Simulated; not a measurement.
Geometry relaxation, with input and output: Co4WSi8 (part 1 of 3)

- system: Co4WSi8 (slab, 13 atoms in the cell)
- method: DFT PBEsol, scalar-relativistic, plane waves, PAW, spin-polarised

The structure derives from an entry of the Crystallography Open Database. The input holds or restrains some coordinates. It belongs to a series of runs on one base structure; here: W put at a hollow Si-Co-Si site. Figures and captions count atoms from 1; the log counts them from 0 in places.

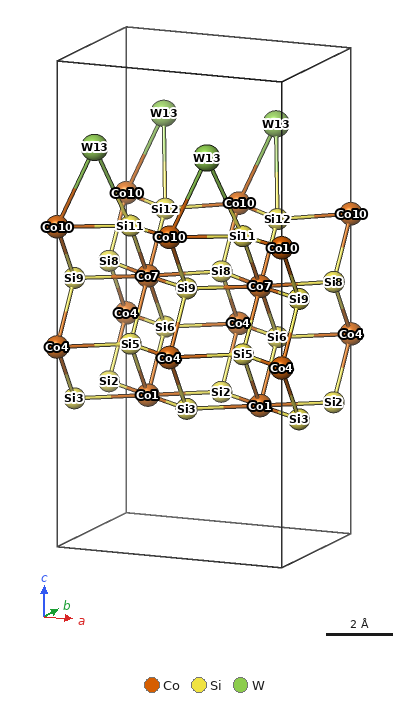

Fig. 1: The input geometry (ball-and-stick view of the 2 × 1 repeat of the cell, with the vacuum cut short, seen slightly off an axis; atoms are numbered from 1 in the order of the input).

## The input
```yaml
crystal:
  lattice:
    - [3.7565103743, 0.0, 0.0]
    - [0.0, 5.3125079185, 0.0]
    - [0.0, 0.0, 24.6347655614]
  atoms:
    - { symbol: Co, position: [0.5, 0.5, 0.3450408318] }
    - { symbol: Si, position: [0.0, 0.75, 0.3450408318] }
    - { symbol: Si, position: [0.0, 0.25, 0.3450408318] }
    - { symbol: Co, position: [0.0, 0.0, 0.4212849179] }
    - { symbol: Si, position: [0.5, 0.25, 0.4212849179] }
    - { symbol: Si, position: [0.5, 0.75, 0.4212849179] }
    - { symbol: Co, position: [0.5, 0.5, 0.4968790188] }
    - { symbol: Si, position: [0.0, 0.7520075714, 0.4984957602] }
    - { symbol: Si, position: [0.0, 0.2479924286, 0.4984957602] }
    - { symbol: Co, position: [0.0, 0.0, 0.574507787] }
    - { symbol: Si, position: [0.5, 0.249318971, 0.5717684688] }
    - { symbol: Si, position: [0.5, 0.750681029, 0.5717684688] }
    - { symbol: W, position: [0.3333333333, 0.0, 0.6800496885], spin: 4.0 }
basis:
  ecutwfc: 420
kpoints:
  mp_grid: { grid: [8, 6, 1] }
hamiltonian:
  xc: pbesol
scf:
  occupations: { method: gaussian, width: 0.1 }
output:
  forces: true
  eigenvalues: true
  populations: true
  write_density: true
  write_potential: true
  elf: true
  volumetric_format: npy
magnetization:
  spin_polarized: true
relax:
  adjacent_minimum: "off"
  f_tol: 0.03
  max_steps: 70
  constraints: [{ sites: [0, 1, 2, 3, 4, 5] }]
efield:
  axis: 3
  dipole_correction: true
  ramp_width: 0.04
```

Hardware: 2 threads of Arm Neoverse V2, 24 GiB of memory available, shared host.

Launched with:
```bash
dft run input.yaml --threads 2 --pin off --max-ram 5120MiB --backend cpu --events-out ev --progress --plain --runs-dir out
```

## The program's output
```
Engine: dft, aarch64-unknown-linux-gnu
Pseudopotentials: kind: paw
Pseudopotential: Co, paw, valence charge 17, recommended cutoff 420 eV (normal), Co.paw
Pseudopotential: Si, paw, valence charge 4, recommended cutoff 420 eV (normal), Si.paw
Pseudopotential: W, paw, valence charge 14, recommended cutoff 420 eV (normal), W.paw
Functional definition: PBEsol
  exchange = pbesol_x
  correlation = pbesol_c
Crystal: 13 atoms, lattice volume = 491.623 Å³
Basis set: ecut = 420 eV, 9615 PW (Γ), exchange–correlation on 54×72×360 points (8 copies of the dense FFT grid, shifted against one another)
Bands: 72, of which v1, the nominal top of the filled ones, is band 57 counted from 1 (56 counted from 0)
Symmetry: 2 space group operations
k-points: 20 of 48 (time reversal used)
Non-local potential: Co, projectors of the file, l = 0: 3, l = 1: 2, l = 2: 3, l = 3: 1
Non-local potential: Si, projectors of the file, l = 0: 2, l = 1: 2, l = 2: 2
Non-local potential: W, projectors of the file, l = 0: 3, l = 1: 2, l = 2: 2, l = 3: 1
PAW form: soft (Blöchl's): semilocal exchange-correlation on the pseudo side does not see the compensation charge
PAW frozen core: Co, regenerated for the run's functional, and the local potential with it (the file was generated under x = pbe(κ = 0.804, μ = 0.2195149727645171), c = pbe(β = 0.06672455060314922))
PAW frozen core: Si, regenerated for the run's functional, and the local potential with it (the file was generated under x = pbe(κ = 0.804, μ = 0.2195149727645171), c = pbe(β = 0.06672455060314922))
PAW frozen core: W, regenerated for the run's functional, and the local potential with it (the file was generated under x = pbe(κ = 0.804, μ = 0.2195149727645171), c = pbe(β = 0.06672455060314922))
PAW one-centre angular grid: Co, 590 points (default); XC on 64 Gauss nodes
PAW one-centre angular grid: Si, 110 points (default); XC on 64 Gauss nodes
PAW one-centre angular grid: W, 590 points (default); XC on 64 Gauss nodes
Initial density: superposition of atomic densities (neutral atoms: chi_scale 0, normalization atom)
Starting moments: Σ|m| = 4 μB on 1 of 13 sites
Initial wavefunctions: pseudopotential atomic-orbital guess
Functional: x = pbesol(κ = 0.804, μ = 0.12345679012345678), c = pbesol(β = 0.046)
SCF iter   1: F=—  HF=-35591.400833 eV  |F-HF|=—  |Δ(HF+E_count)|=         —  Δρ=2.32e-2 (↑2.32e-2 ↓1.90e-2)  dr2=5.37e1  dr2_m=2.23e-1  M=3.000 μB ∫|m|=3.616 μB  β_m=1.00  ethr=3.10e-3  p=-0.000 e·Å  D=-1.92e-6 V/Å  ΔV_dip=0.00 eV  dr2_dipole=1.35e1  V_vac-E_F(+/−)=6.74/6.74 eV  ⟨swp⟩=10.8  Hψ=15529  notcnv=0
Mixer restart at iter 1: flushing history
efield: sawtooth ramp at fractional position 0.9925 (placed from the atoms, in the widest stretch of the axis that holds none; the zero of the levels goes with the place), width 0.0400; the density the first Hamiltonian is built on has a dipole p = -0.000 e·Å; the dipole correction subtracts the counter field D = -1.92e-6 V/Å, which shifts the + side's vacuum level by +0.00 eV against the − side's; the planar-averaged density in the ramp window peaks in size at 2.8e-6 e/Å³
preconditioner: auto → LDOS  [metal: Δε(μ)=0.012 eV  Ē_g=6.490 eV  σ=0.100 eV  W_gap=0.07  n_scr=84 (ndim 8)  ℏωp=14.4 eV  f_vac=0.529  D(μ)=10.32/eV (n_scr^D=54)]
spin=Collinear: LDOS preconditioning applied to the charge; magnetization (m = ρ↑ − ρ↓) channel mixes plain (no charge-response kernel on spin).
SCF iter   2: F=—  HF=-35590.806645 eV  |F-HF|=—  |Δ(HF+E_count)|=   5.94e-1  Δρ=1.17e-2 (↑1.09e-2 ↓1.17e-2)  dr2=2.37e1  dr2_m=1.31e-2  M=3.105 μB ∫|m|=3.812 μB  β_m=0.47  ethr=3.10e-3  p=0.022 e·Å  D=7.93e-3 V/Å  ΔV_dip=-0.20 eV  dr2_dipole=7.51e0  V_vac-E_F(+/−)=5.84/6.04 eV  ⟨swp⟩=3.8  Hψ=5225  notcnv=0  defer=312
density mixer auto → msr1: a metal under ldos (density of states about μ 1.28 of a free-electron gas's, 84 screened modes)
SCF iter   3: F=—  HF=-35595.531265 eV  |F-HF|=—  |Δ(HF+E_count)|=    4.72e0  Δρ=9.74e-3 (↑8.79e-3 ↓9.74e-3)  dr2=7.99e-1  dr2_m=1.54e-1  M=3.198 μB ∫|m|=3.950 μB  β_m=0.44  ethr=3.10e-3  p=0.113 e·Å  D=4.15e-2 V/Å  ΔV_dip=-1.02 eV  dr2_dipole=1.08e-1  V_vac-E_F(+/−)=4.13/5.15 eV  ⟨swp⟩=4.4  Hψ=5252  notcnv=0  defer=312
SCF iter   4: F=—  HF=-35595.769746 eV  |F-HF|=—  |Δ(HF+E_count)|=   2.38e-1  Δρ=4.88e-3 (↑4.88e-3 ↓4.78e-3)  dr2=1.05e-1  dr2_m=8.55e-2  M=3.316 μB ∫|m|=3.999 μB  β_m=0.69  ethr=7.01e-4  p=0.109 e·Å  D=4.00e-2 V/Å  ΔV_dip=-0.98 eV  dr2_dipole=3.62e-3  V_vac-E_F(+/−)=4.09/5.07 eV  ⟨swp⟩=3.9  Hψ=4931  notcnv=0  defer=245
SCF iter   5: F=—  HF=-35596.187382 eV  |F-HF|=—  |Δ(HF+E_count)|=         —  Δρ=3.38e-3 (↑3.38e-3 ↓2.66e-3)  dr2=4.93e-2  dr2_m=2.81e-2  M=3.607 μB ∫|m|=4.250 μB  β_m=0.69  ethr=9.24e-5  p=0.098 e·Å  D=3.60e-2 V/Å  ΔV_dip=-0.89 eV  dr2_dipole=1.70e-3  V_vac-E_F(+/−)=4.18/5.07 eV  ⟨swp⟩=2.9  Hψ=5620  notcnv=0  defer=245
SCF iter   6: F=—  HF=-35596.226505 eV  |F-HF|=—  |Δ(HF+E_count)|=   3.91e-2  Δρ=1.30e-3 (↑1.19e-3 ↓1.30e-3)  dr2=1.58e-2  dr2_m=4.35e-3  M=3.712 μB ∫|m|=4.343 μB  β_m=0.78  ethr=4.33e-5  p=0.096 e·Å  D=3.53e-2 V/Å  ΔV_dip=-0.87 eV  dr2_dipole=1.82e-3  V_vac-E_F(+/−)=4.17/5.04 eV  ⟨swp⟩=2.1  Hψ=4951  notcnv=0  defer=248
SCF iter   7: F=—  HF=-35596.234980 eV  |F-HF|=—  |Δ(HF+E_count)|=   8.48e-3  Δρ=1.36e-3 (↑1.36e-3 ↓1.06e-3)  dr2=1.51e-2  dr2_m=9.03e-4  M=3.780 μB ∫|m|=4.420 μB  β_m=0.65  ethr=1.38e-5  p=0.098 e·Å  D=3.59e-2 V/Å  ΔV_dip=-0.88 eV  dr2_dipole=3.15e-7  V_vac-E_F(+/−)=4.13/5.01 eV  ⟨swp⟩=2.3  Hψ=5431  notcnv=0  defer=248
SCF iter   8: F=—  HF=-35596.233130 eV  |F-HF|=—  |Δ(HF+E_count)|=   1.85e-3  Δρ=2.49e-4 (↑2.49e-4 ↓2.03e-4)  dr2=3.68e-4  dr2_m=1.49e-4  M=3.818 μB ∫|m|=4.461 μB  β_m=0.75  ethr=1.33e-5  p=0.098 e·Å  D=3.60e-2 V/Å  ΔV_dip=-0.89 eV  dr2_dipole=5.52e-6  V_vac-E_F(+/−)=4.10/4.99 eV  ⟨swp⟩=2.5  Hψ=5173  notcnv=0  defer=244
SCF iter   9: F=—  HF=-35596.234018 eV  |F-HF|=—  |Δ(HF+E_count)|=   8.88e-4  Δρ=1.95e-4 (↑1.95e-4 ↓1.73e-4)  dr2=2.52e-4  dr2_m=7.16e-5  M=3.841 μB ∫|m|=4.487 μB  β_m=0.76  ethr=3.23e-7  p=0.099 e·Å  D=3.63e-2 V/Å  ΔV_dip=-0.90 eV  dr2_dipole=5.09e-6  V_vac-E_F(+/−)=4.09/4.98 eV  ⟨swp⟩=2.9  Hψ=5654  notcnv=0  defer=241
SCF iter  10: F=—  HF=-35596.234203 eV  |F-HF|=—  |Δ(HF+E_count)|=   1.84e-4  Δρ=1.35e-4 (↑1.35e-4 ↓1.35e-4)  dr2=1.43e-4  dr2_m=3.32e-5  M=3.858 μB ∫|m|=4.504 μB  β_m=0.74  ethr=2.21e-7  p=0.099 e·Å  D=3.63e-2 V/Å  ΔV_dip=-0.89 eV  dr2_dipole=6.84e-6  V_vac-E_F(+/−)=4.08/4.98 eV  ⟨swp⟩=2.2  Hψ=5081  notcnv=0  defer=242
SCF iter  11: F=—  HF=-35596.234277 eV  |F-HF|=—  |Δ(HF+E_count)|=   7.46e-5  Δρ=8.50e-5 (↑5.32e-5 ↓8.50e-5)  dr2=4.80e-5  dr2_m=1.06e-5  M=3.873 μB ∫|m|=4.517 μB  β_m=0.75  ethr=1.25e-7  p=0.099 e·Å  D=3.63e-2 V/Å  ΔV_dip=-0.89 eV  dr2_dipole=1.85e-6  V_vac-E_F(+/−)=4.08/4.98 eV  ⟨swp⟩=2.8  Hψ=5436  notcnv=0  defer=242
SCF iter  12: F=—  HF=-35596.234287 eV  |F-HF|=—  |Δ(HF+E_count)|=   9.43e-6  Δρ=4.26e-5 (↑3.10e-5 ↓4.26e-5)  dr2=3.64e-5  dr2_m=2.28e-6  M=3.879 μB ∫|m|=4.522 μB  β_m=0.72  ethr=4.21e-8  p=0.099 e·Å  D=3.63e-2 V/Å  ΔV_dip=-0.89 eV  dr2_dipole=8.45e-6  V_vac-E_F(+/−)=4.09/4.98 eV  ⟨swp⟩=2.6  Hψ=5404  notcnv=0  defer=242
SCF iter  13: F=—  HF=-35596.234292 eV  |F-HF|=—  |Δ(HF+E_count)|=   5.17e-6  Δρ=2.25e-5 (↑2.25e-5 ↓1.60e-5)  dr2=5.02e-6  dr2_m=4.12e-7  M=3.881 μB ∫|m|=4.523 μB  β_m=0.63  ethr=3.19e-8  p=0.099 e·Å  D=3.63e-2 V/Å  ΔV_dip=-0.89 eV  dr2_dipole=1.72e-7  V_vac-E_F(+/−)=4.09/4.98 eV  ⟨swp⟩=2.0  Hψ=3885  notcnv=0  defer=242
SCF iter  14: F=-35596.234288 eV  HF=-35596.234292 eV  |F-HF|=4.43e-6  |Δ(HF+E_count)|=   2.66e-7  Δρ=1.97e-5 (↑1.97e-5 ↓1.84e-5)  dr2=5.20e-6  dr2_m=2.81e-8  M=3.883 μB ∫|m|=4.524 μB  ethr=4.41e-9  p=0.099 e·Å  D=3.63e-2 V/Å  ΔV_dip=-0.89 eV  dr2_dipole=1.58e-8  V_vac-E_F(+/−)=4.09/4.98 eV  ⟨swp⟩=26.9  Hψ=32650  notcnv=0
SCF 1 converged in 14 iterations: F = -35596.234288 eV  dr2 = 5.20e-6
  greatest PAW one-centre occupation: 1.001 electrons in one spin orbital (limit 2), on the Co atom at site 0 (counted from 0), in its partial waves of l = 1
relax step   1: F+E_penalty+E_count = -35596.23428781 eV  Δ(F+E_penalty+E_count) = +0.000e0 eV  max|allowed force component| = 2.891e0 eV/Å  Δτ_max = 0.0000 Å  (14 SCF iters, dr2 threshold 2.25e-5 eV, accepted)
Initial density: handed on by an earlier stage of this run
Starting moments: Σ|m| = 4 μB on 1 of 13 sites; this step starts from the density that it was given
Initial wavefunctions: those handed on with the density
iter 1 solved again at ethr=6.12e-4 eV; its pass at ethr=3.10e-3 eV (dr2=6.97e-1 eV) is discarded
SCF iter   1: F=—  HF=-35596.766285 eV  |F-HF|=—  |Δ(HF+E_count)|=         —  Δρ=1.00e-2 (↑1.00e-2 ↓9.13e-3)  dr2=5.42e-1  dr2_m=3.84e-1  M=3.186 μB ∫|m|=3.930 μB  β_m=1.00  ethr=6.12e-4  p=0.099 e·Å  D=3.63e-2 V/Å  ΔV_dip=-0.89 eV  dr2_dipole=2.15e-1  V_vac-E_F(+/−)=4.04/4.94 eV  ⟨swp⟩=1.7  Hψ=10049  notcnv=0  defer=243
efield: sawtooth ramp at fractional position 0.9925 (handed on by an earlier solve), width 0.0400; the density the first Hamiltonian is built on has a dipole p = 0.099 e·Å; the dipole correction subtracts the counter field D = 3.63e-2 V/Å, which shifts the + side's vacuum level by -0.89 eV against the − side's; the planar-averaged density in the ramp window peaks in size at 2.1e-6 e/Å³
preconditioner: auto → LDOS  [metal: Δε(μ)=0.008 eV  Ē_g=6.022 eV  σ=0.100 eV  W_gap=0.04  n_scr=84 (ndim 8)  ℏωp=14.4 eV  f_vac=0.545  D(μ)=8.84/eV (n_scr^D=46)]
spin=Collinear: LDOS preconditioning applied to the charge; magnetization (m = ρ↑ − ρ↓) channel mixes plain (no charge-response kernel on spin).
SCF iter   2: F=—  HF=-35597.009680 eV  |F-HF|=—  |Δ(HF+E_count)|=   2.43e-1  Δρ=3.21e-3 (↑3.21e-3 ↓1.78e-3)  dr2=3.65e-1  dr2_m=1.28e-2  M=2.917 μB ∫|m|=3.658 μB  β_m=0.33  ethr=4.75e-4  p=0.106 e·Å  D=3.88e-2 V/Å  ΔV_dip=-0.96 eV  dr2_dipole=1.74e-1  V_vac-E_F(+/−)=3.98/4.94 eV  ⟨swp⟩=3.3  Hψ=5118  notcnv=0  defer=251
density mixer auto → msr1: a metal under ldos (density of states about μ 1.34 of a free-electron gas's, 84 screened modes)
SCF iter   3: F=—  HF=-35596.942822 eV  |F-HF|=—  |Δ(HF+E_count)|=   6.69e-2  Δρ=1.86e-3 (↑1.52e-3 ↓1.86e-3)  dr2=1.14e-1  dr2_m=7.70e-3  M=2.949 μB ∫|m|=3.688 μB  β_m=0.52  ethr=3.20e-4  p=0.116 e·Å  D=4.26e-2 V/Å  ΔV_dip=-1.05 eV  dr2_dipole=5.75e-2  V_vac-E_F(+/−)=3.90/4.95 eV  ⟨swp⟩=1.6  Hψ=3115  notcnv=0  defer=252
SCF iter   4: F=—  HF=-35596.939221 eV  |F-HF|=—  |Δ(HF+E_count)|=   3.60e-3  Δρ=8.49e-4 (↑8.49e-4 ↓6.53e-4)  dr2=2.72e-3  dr2_m=2.31e-3  M=3.146 μB ∫|m|=3.875 μB  β_m=0.76  ethr=1.00e-4  p=0.125 e·Å  D=4.58e-2 V/Å  ΔV_dip=-1.13 eV  dr2_dipole=4.37e-4  V_vac-E_F(+/−)=3.85/4.98 eV  ⟨swp⟩=2.0  Hψ=3402  notcnv=0  defer=251
SCF iter   5: F=—  HF=-35596.941161 eV  |F-HF|=—  |Δ(HF+E_count)|=   1.94e-3  Δρ=3.23e-4 (↑2.83e-4 ↓3.23e-4)  dr2=6.45e-4  dr2_m=2.97e-4  M=3.157 μB ∫|m|=3.891 μB  β_m=0.73  ethr=2.39e-6  p=0.121 e·Å  D=4.47e-2 V/Å  ΔV_dip=-1.10 eV  dr2_dipole=1.16e-4  V_vac-E_F(+/−)=3.88/4.98 eV  ⟨swp⟩=2.5  Hψ=4959  notcnv=0  defer=252
SCF iter   6: F=—  HF=-35596.941350 eV  |F-HF|=—  |Δ(HF+E_count)|=   1.89e-4  Δρ=1.51e-4 (↑1.44e-4 ↓1.51e-4)  dr2=3.92e-4  dr2_m=4.82e-5  M=3.171 μB ∫|m|=3.907 μB  β_m=0.72  ethr=5.65e-7  p=0.121 e·Å  D=4.44e-2 V/Å  ΔV_dip=-1.09 eV  dr2_dipole=1.17e-4  V_vac-E_F(+/−)=3.89/4.98 eV  ⟨swp⟩=2.5  Hψ=5083  notcnv=0  defer=252
SCF iter   7: F=—  HF=-35596.941395 eV  |F-HF|=—  |Δ(HF+E_count)|=   4.47e-5  Δρ=1.03e-4 (↑8.17e-5 ↓1.03e-4)  dr2=1.01e-4  dr2_m=1.16e-5  M=3.182 μB ∫|m|=3.919 μB  β_m=0.71  ethr=3.44e-7  p=0.120 e·Å  D=4.43e-2 V/Å  ΔV_dip=-1.09 eV  dr2_dipole=3.68e-6  V_vac-E_F(+/−)=3.89/4.98 eV  ⟨swp⟩=2.1  Hψ=4354  notcnv=0  defer=252
SCF iter   8: F=—  HF=-35596.941397 eV  |F-HF|=—  |Δ(HF+E_count)|=   2.01e-6  Δρ=3.99e-5 (↑3.26e-5 ↓3.99e-5)  dr2=2.53e-5  dr2_m=3.52e-6  M=3.186 μB ∫|m|=3.924 μB  β_m=0.75  ethr=8.89e-8  p=0.120 e·Å  D=4.43e-2 V/Å  ΔV_dip=-1.09 eV  dr2_dipole=6.92e-6  V_vac-E_F(+/−)=3.89/4.98 eV  ⟨swp⟩=3.0  Hψ=5115  notcnv=0  defer=252
SCF iter   9: F=-35596.941393 eV  HF=-35596.941402 eV  |F-HF|=9.05e-6  |Δ(HF+E_count)|=   5.09e-6  Δρ=3.40e-5 (↑3.40e-5 ↓2.30e-5)  dr2=1.07e-5  dr2_m=4.31e-7  M=3.190 μB ∫|m|=3.928 μB  ethr=2.22e-8  p=0.120 e·Å  D=4.42e-2 V/Å  ΔV_dip=-1.09 eV  dr2_dipole=2.89e-7  V_vac-E_F(+/−)=3.89/4.98 eV  ⟨swp⟩=24.0  Hψ=31483  notcnv=0
SCF 2 converged in 9 iterations: F = -35596.941393 eV  dr2 = 1.07e-5
relax step   2: F+E_penalty+E_count = -35596.94139276 eV  Δ(F+E_penalty+E_count) = -7.071e-1 eV  max|allowed force component| = 3.417e0 eV/Å  Δτ_max = 0.1950 Å  (9 SCF iters, dr2 threshold 1.00e-4 eV, accepted)
[... from here on the SCF iterations and repeated set-up lines of each step are left out, up to the last step ...]
SCF 3 converged in 10 iterations: F = -35597.804328 eV  dr2 = 3.62e-5
relax step   3: F+E_penalty+E_count = -35597.80432762 eV  Δ(F+E_penalty+E_count) = -8.629e-1 eV  max|allowed force component| = 3.704e0 eV/Å  Δτ_max = 0.1944 Å  (10 SCF iters, dr2 threshold 1.00e-4 eV, accepted)
SCF 4 converged in 9 iterations: F = -35598.492889 eV  dr2 = 4.85e-6
relax step   4: F+E_penalty+E_count = -35598.49288866 eV  Δ(F+E_penalty+E_count) = -6.886e-1 eV  max|allowed force component| = 2.337e0 eV/Å  Δτ_max = 0.1948 Å  (9 SCF iters, dr2 threshold 1.00e-4 eV, accepted)
SCF 5 converged in 9 iterations: F = -35598.805730 eV  dr2 = 4.85e-6
```

Time and hardware: the PBEsol relaxation behind this (13 atoms in its input) needed 20 min of wall time on 2 threads of Arm Neoverse V2. The machine was shared, so the time is rough. The program was a development build.
